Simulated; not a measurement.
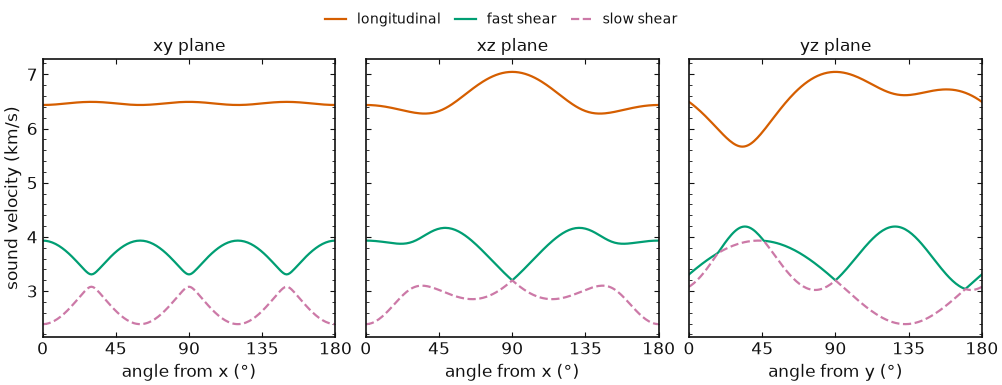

The picture above shows the sound velocities against the direction of travel in the xy, xz and yz planes, from the elastic constants and the density for Al₃Cu₂, space group P-3m1 (No. 164).

Starting cell:
```
CELL_PARAMETERS angstrom
4.05811 0.00000 0.00000
-2.02906 3.51443 0.00000
0.00000 0.00000 4.93516
ATOMIC_POSITIONS crystal
Al 0.00000 0.00000 0.00000
Al 0.33333 0.66667 0.35108
Al 0.66667 0.33333 0.64892
Cu 0.33333 0.66667 0.84202
Cu 0.66667 0.33333 0.15798
```

Computed with an electronic-structure code: elastic stress-strain coefficients at zero temperature from small strains of the given cell, Voigt order xx yy zz yz xz xy, Cartesian axes of the cell vectors; plane waves with PAW datasets, Γ-centred k mesh. Level: LDA, no spin polarisation.

- wave cutoff: 420 eV
- k mesh: 12×12×8
- occupations: Fermi–Dirac
- smearing width: 0.15 eV
- ions: relaxed
- strain amplitude: 0.005

Q: How fast does sound travel along the Cartesian axes?

A: Along x the longitudinal wave runs at 6.43 km/s and the transverse ones at 3.93 and 2.39 km/s; along y the longitudinal wave runs at 6.49 km/s and the transverse ones at 3.31 and 3.08 km/s; along z the longitudinal wave runs at 7.05 km/s and the transverse ones at 3.20 and 3.20 km/s; along x + y they run at 6.46, 3.72 and 2.63 km/s (density 4.91 g/cm³).

Limits of the calculation: metal sensitive to the k mesh.

Run time: a run of the LDA elastic-constant calculation behind this (5 atoms in its input) took 8.8 min of wall time on 2 threads of Arm Neoverse V1, with a peak memory of 0.81 GiB. Launch command: `dft run input.yaml --threads 2 --pin off --max-ram 7168MiB --backend cpu --events-out ev --progress --plain --runs-dir out`. The host was shared with other jobs. The program was a development build.
